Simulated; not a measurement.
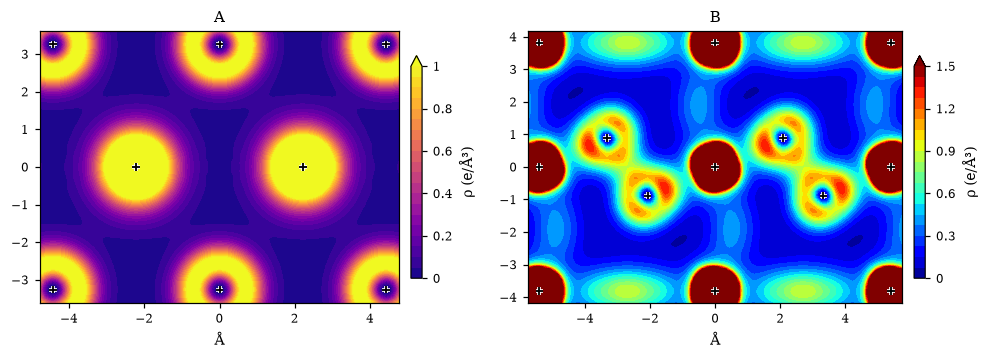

The valence electron density of 2 systems, each on a plane through atoms (crosses mark nuclei in the plane).

Theory: DFT, HSE06, plane waves, PAW.

System 1: CsI, the (110) plane of the conventional cell. Space group P4/mmm; started from the CsCl prototype, which need not be the ambient phase; changed on purpose from its base cell (uniaxial z strain -3.9%).

```
Cs I
1.0
     4.60814    0.00000    0.00000
     0.00000    4.60814    0.00000
     0.00000    0.00000    4.42981
Cs I
1 1
Direct
  0.00000 0.00000 0.00000
  0.50000 0.50000 0.50000
```

System 2: FeS2, the (011) plane of the conventional cell. Space group Pa-3; a cell that goes back to a database of computed crystals (as listed there, or changed since), not necessarily the ambient phase; started from the database structure prototype, which need not be the ambient phase; not relaxed (largest force 0.7 eV/Å); computed without spin polarisation.

```
CELL_PARAMETERS angstrom
5.40301 0.00000 0.00000
0.00000 5.40301 0.00000
0.00000 0.00000 5.40301
ATOMIC_POSITIONS crystal
Fe 0.00000 0.50000 0.50000
Fe 0.50000 0.50000 0.00000
Fe 0.50000 0.00000 0.50000
Fe 0.00000 0.00000 0.00000
S 0.38499 0.11501 0.88499
S 0.11501 0.88499 0.38499
S 0.88499 0.38499 0.11501
S 0.61501 0.61501 0.61501
S 0.38499 0.38499 0.38499
S 0.11501 0.61501 0.88499
S 0.88499 0.11501 0.61501
S 0.61501 0.88499 0.11501
```

**Match each panel to its system.**

Panel A is system 1, CsI: the plane holds Cs and I. Cs–I (3.94 Å): ρ at the midpoint is about 0.06 e/Å³. Panel B is system 2, FeS2: the plane holds Fe and S. S–S (2.15 Å): ρ is about 0.89 e/Å³ halfway.

Of two timed runs behind this (HSE06 single point; inputs of 2 to 12 atoms), the shorter took 30 s of wall time and the longer 92 s, on 4 to 8 threads of AMD EPYC 7R43 (Zen 3) or Arm Neoverse V1. Launch command of the longer: `dft run input.yaml --threads 8 --pin off --max-ram 12902MiB --backend cpu --events-out ev --progress --plain --runs-dir out`. The hosts were shared, so the times are rough. The program was a development build.
